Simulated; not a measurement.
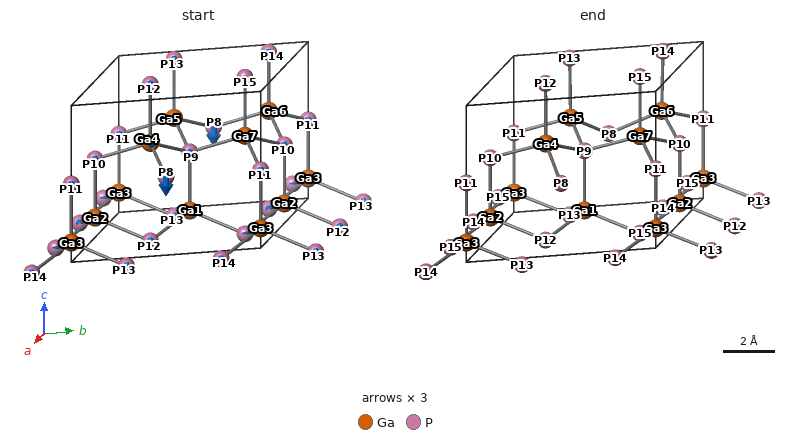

The structure of a defect cell of composition Ga₇P₈ (coarse preliminary run) before (left) and after (right) a relaxation, at one scale. The blue arrows give the displacements, magnified 3 times.

A ball-and-stick model of the cell of the calculation, reduced to other axes (origin shifted), seen slightly off an axis. Lengths and directions refer to the drawn axes.

Case: Ga vacancy (site b), charge +0, atoms relaxed at the host's cell.

Theory: DFT PBE, scalar-relativistic, plane waves, PAW. Set-up: plane-wave cutoff 420 eV; k-point mesh 1 × 1 × 1; occupations gaussian; smearing width 0.01 eV; collinear spin; atoms relaxed in a fixed cell; force threshold 0.025 eV/Å; at most 45 steps.

### What changed between the two?

The largest move is that of P8, 0.27 Å along −c. Largest moves by element: P 0.27 Å, Ga 0.08 Å. The cell doesn't change. Near-neighbour distances that change, for instance: Ga1–P9 2.392 → 2.437 Å, Ga4–P8 2.381 → 2.406 Å, Ga4–P10 2.381 → 2.398 Å, Ga7–P10 2.381 → 2.374 Å. Among the angles between lasting bonds that change: P8–Ga6–P14 109.8° → 117.5°, Ga4–P8–Ga5 109.2° → 101.8°, Ga4–P10–Ga6 109.2° → 114.2°. Over 3 accepted moves (6 points after the start) the energy falls by 0.129 eV per cell of the calculation. Largest force component: 0.38 eV/Å at the start, 0.022 eV/Å at the end. The line search rejected the trial steps at points 3, 5 of the run, counted from 0. 1 step only repeated the SCF at the same geometry. The run took 14 s on 4 threads of Intel(R) Xeon(R) Processor @ 2.70GHz, on a shared host, peak memory 0.58 GiB.

Limits of the set-up: the periodic images lie only 6.4 Å apart, so the values are limited by the cell's size.
